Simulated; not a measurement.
System: SnS (a slab or sheet, periodic in two directions).

The given structure:
```
CELL_PARAMETERS angstrom
4.05370 0.00000 0.00000
0.00000 4.38150 0.00000
0.00000 0.00000 31.86970
ATOMIC_POSITIONS crystal
Sn 0.75000 0.61740 0.45377
S 0.25000 0.01902 0.46590
S 0.75000 0.51902 0.53410
Sn 0.25000 0.11740 0.54623
```

Calculation: two copies of the given sheet stacked at its own cell, the upper one shifted in fractions of a and b and turned or not by 180 degrees, heights relaxed, the binding energy counts from two free sheets, negative where bound, plane waves with PAW datasets, Γ-centred k mesh. Level: PBE with D3(BJ), no spin polarisation.

- wave cutoff: 420 eV
- k mesh: 8×6×1
- occupations: Gaussian
- smearing width: 0.02 eV
- boundary: isolated

What does the calculation give for the binding energy of the bilayer in each stacking? The cases: shift (0, 0); shift (0.5, 0.5); shift (0.5, 0); shift (0, 0.5); turned, shift (0, 0); turned, shift (0.5, 0.5); turned, shift (0.5, 0); turned, shift (0, 0.5).

The lowest is turned, shift (0.5, 0.5), at −33.08 meV/Å²; the next, shift (0.5, 0), is 2.59 meV/Å² higher.

```csv
stacking,binding energy of the bilayer (meV/Å²),distance between centres (Å),gap on sampled points (eV)
"shift (0, 0)",-20.01,6.180,1.234
"shift (0.5, 0.5)",-14.22,6.527,1.108
"shift (0.5, 0)",-30.49,5.589,1.401
"shift (0, 0.5)",-26.97,5.668,1.021
"turned, shift (0, 0)",-23.28,5.878,1.102
"turned, shift (0.5, 0.5)",-33.08,5.498,1.210
"turned, shift (0.5, 0)",-17.80,6.266,1.248
"turned, shift (0, 0.5)",-16.83,6.266,1.075
```

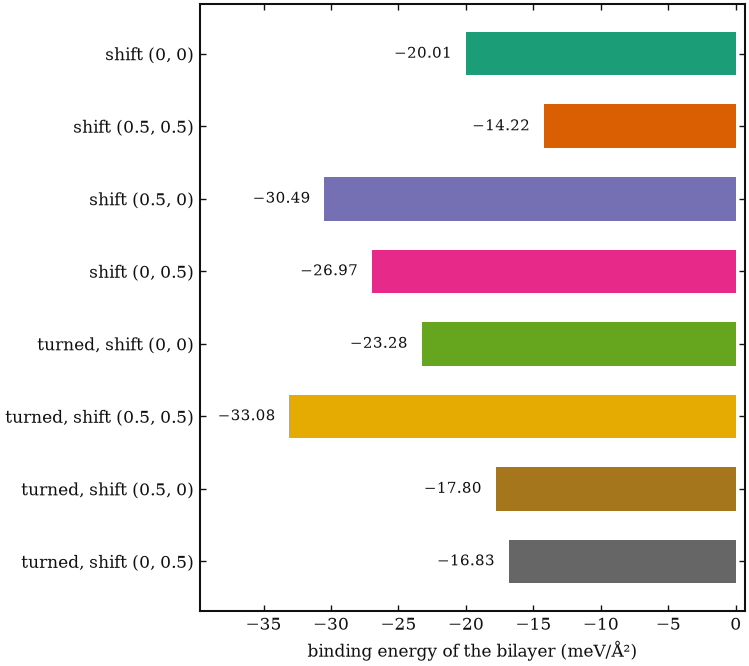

Limits of the calculation: symmetry narrowed by constraints; xc potential rough in thin density.

Wall time of the runs: PBE+D3(BJ) cell relaxation (4 atoms), 1.7 min on 2 threads of AMD EPYC 7R43 (Zen 3); PBE+D3(BJ) relaxation (8 runs, 8 atoms), 4.3 to 6 min each on 2 threads of Arm Neoverse V2. Launch command: `dft run input.yaml --threads 2 --pin off --max-ram 5120MiB --backend cpu --events-out ev --progress --plain --runs-dir out`. The times give a sense of scale, and aren't a controlled comparison. The hosts were shared with other jobs. The program was a development build.
